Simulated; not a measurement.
## Single-point calculation, with input and output: SnPbTeSe

The run: single-point calculation of SnPbTeSe (R3m, 4 atoms in the cell). Method and program: DFT, LDA, plane waves, PAW.

The structure derives from a Materials Project entry.

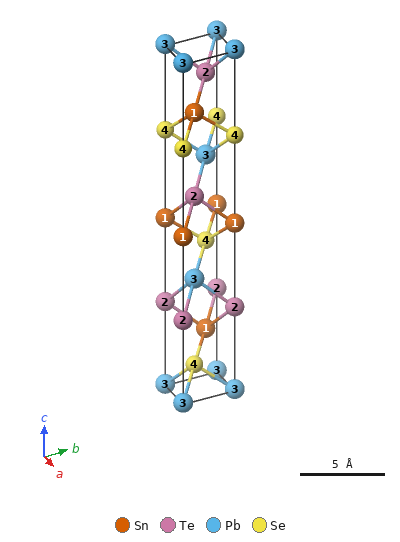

Fig. 1: The input geometry (ball-and-stick view of the cell 3 times as large as that of the calculation, set on its symmetry axes, seen slightly off an axis; atoms are numbered from 1 in the order of the input).

## Input
```yaml
crystal:
  lattice:
    - [2.1703601633, 1.2530580245, 7.0783637003]
    - [-2.1703601633, 1.2530580245, 7.0783637003]
    - [0.0, -2.506116049, 7.0783637003]
  atoms:
    - { symbol: Sn, position: [0.4939782326, 0.4939782326, 0.4939782326] }
    - { symbol: Te, position: [0.247530183, 0.247530183, 0.247530183] }
    - { symbol: Pb, position: [0.0053231163, 0.0053231163, 0.0053231163] }
    - { symbol: Se, position: [0.7531684681, 0.7531684681, 0.7531684681] }
basis:
  ecutwfc: 420
kpoints:
  mp_grid: { grid: [12, 12, 12] }
hamiltonian:
  xc: lda
  pseudopotentials: { kind: paw }
scf:
  occupations: { method: gaussian, width: 0.03 }
  max_iter: 60
output:
  forces: true
  eigenvalues: true
  stress: true
ENCUT: 400
```

Command:
```bash
dft run input.yaml --threads 1 --pin off --max-ram 2048MiB --backend cpu --events-out ev --progress --plain --runs-dir out
```

## Log
```
Error: YAML parse error: error: line 25 column 1: unknown field `ENCUT`, expected one of crystal, accuracy, basis, kpoints, hamiltonian, magnetization, projection, total_charge, correlation, batch, efield, external_charges, scf, relax, neb, saddle, md, ramp, phonons, dielectric, real_time, elastic, magnetic_configurations, gw, evaluate, workflow, output, checkpoint, execution
  --> <input>:25:1
   |
23 |   eigenvalues: true
24 |   stress: true
25 | ENCUT: 400
   | ^ unknown field `ENCUT`, expected one of crystal, accuracy, basis, kpoints, hamiltonian, magnetization, projection, total_charge, correlation, batch, efield, external_charges, scf, relax, neb, saddle, md, ramp, phonons, dielectric, real_time, elastic, magnetic_configurations, gw, evaluate, workflow, output, checkpoint, execution
```

## What the run reported

```csv
quantity,value
outcome,refused by the program
space group (tolerance 0.01 Å),R3m (160)
hardware,"1 thread of Arm Neoverse N1, 98 GiB of memory available, shared host"
```

## Diagnosis

This input holds a deliberate fault: a keyword of another program (`ENCUT`). The program refused the input: “YAML parse error: error: line 25 column 1: unknown field `ENCUT`, expected one of crystal, accuracy, basis, kpoints, hamiltonian, magnetization, projection, total_charge, correlation, batch, efield, external_charges, scf, relax, neb, saddle, md, ramp, phonons, dielectric, real_time, elastic, magnetic_configurations, …”

The run behind this (4 atoms in its input) lasted 0.03 s of wall time on one thread of Arm Neoverse N1. The machine was shared, and the program was a development build.
